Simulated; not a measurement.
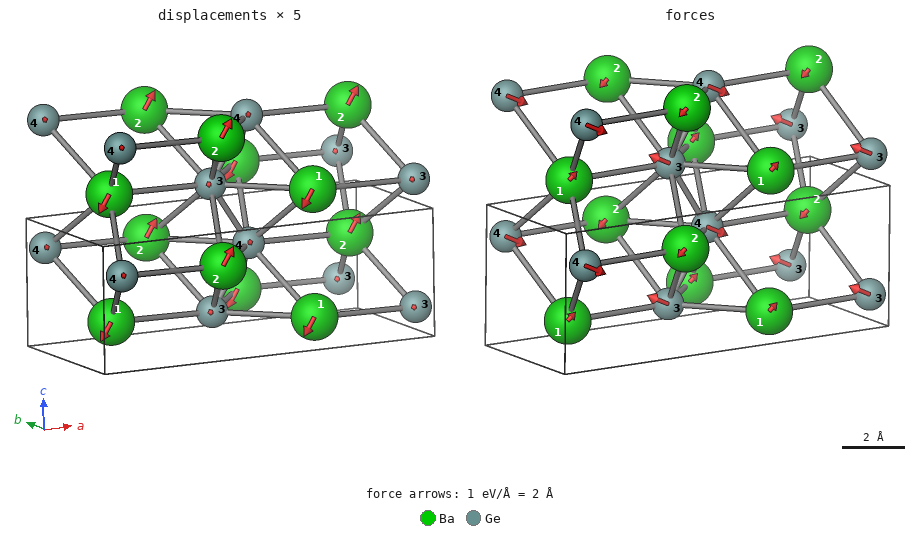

Left: a symmetric starting cell of BaGe (made from another compound by putting Ge in place of Si), with red arrows for the displacements applied to it (without the part that the change of the cell carries along). Right: the displaced structure with the computed forces. Besides, the cell is strained by +10.5 % roughly along c, +3.4 % along b, −2.6 % along [2 0 −1] (volume +11.3 %). The picture is a ball-and-stick view of the conventional cell (2 times the calculation's cell), repeated 1 × 1 × 2 with one cell outlined, seen from a free direction. Lengths and directions refer to the drawn axes.

Level of theory: DFT PBE, scalar-relativistic, plane waves, PAW. Set-up: plane-wave cutoff 420 eV; k-point mesh 10 × 10 × 10; occupations gaussian; smearing width 0.1 eV; no spin polarisation.

**How do the forces relate to the distortion?**

Atoms are displaced by up to 0.15 Å (root mean square over those that move 0.11 Å) relative to the cell: Ba1 0.15 Å roughly along [−1 0 −3], Ge4 0.04 Å along [3 0 1]. No relaxation follows. The starting cell wasn't computed here and needn't be at equilibrium, so the pressure needn't be due to the change alone. The pressure is −2.4 GPa (not all of it need come from the change, since the unchanged cell can be under pressure at this level too). The principal stresses (compression positive) are −0.5 GPa along [2 0 −1], −3.2 GPa along b, −3.4 GPa roughly along c. The largest forces, 0.44 eV/Å, act on Ge3 and Ge4; on Ge4 it points along [1 0 −1]. The forces have little in common with the displacements (cosine −0.22). Among the bonded contacts that change: Ge–Ge 2.549 → 2.670 to 2.828 Å, Ba–Ge 3.468 → 3.676 Å, Ba–Ge 3.483 → 3.595 Å, Ba–Ge 3.782 → 3.758 Å. The space group stays C2/m (No. 12).

Run time: the PBE single point behind this (4 atoms in its input) took 1.8 min (wall time) on one thread (processor not recorded). Launch command: `dft run input.yaml --threads 1 --pin off --max-ram 1331MiB --backend cpu --events-out ev --progress --plain --runs-dir out`. The program was a development build.
